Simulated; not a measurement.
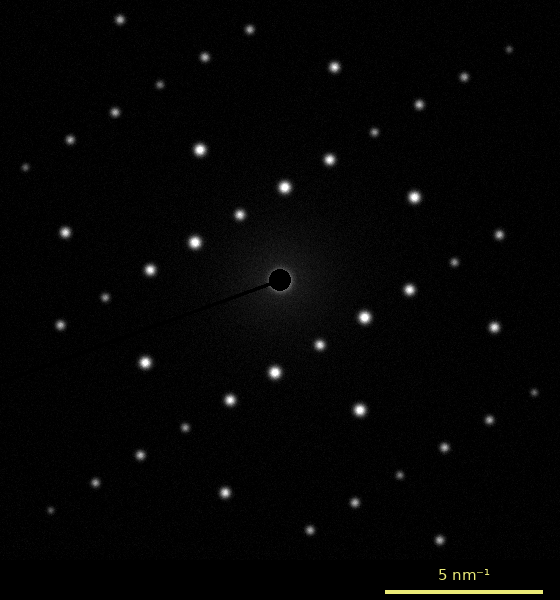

Simulated selected-area electron diffraction pattern (200 kV, kinematic approximation, thin crystal, B = 0.5 Å² for all atoms).

Candidate phases (model or computed cells):
A. Tl, space group P6_3/mmc (No. 194), a = 3.46 Å, c = 5.52 Å (hexagonal axes)
B. Lu, space group P6_3/mmc (No. 194), a = 3.505 Å, c = 5.470 Å (hexagonal axes)
C. Sr, space group P6/mmm (No. 191), a = 6.85 Å, c = 4.09 Å (hexagonal axes)
D. Pt, space group P6_3/mmc (No. 194), a = 2.79 Å, c = 9.32 Å (hexagonal axes)

### Identify the phase and the zone axis.

Candidate C (Sr), along [100] or an equivalent direction. The spots form a rectangular net whose two shortest vectors correspond to d = 5.93 Å and 4.09 Å, 90.0° apart. They index as 0 1 0 (itself too weak to see) and 0 0 1; no zone of the other candidates with indices up to 3 has this net. Some points of the net are extinct or too weak to see.

Run times: 4 timed runs behind this (inputs of 2 to 4 atoms) took 1.6 to 74 s of wall time each, on 1 to 4 threads of Intel Xeon Platinum 8259CL (Skylake/Cascade Lake), where recorded. Some hosts were shared with other jobs. The program was a development build.
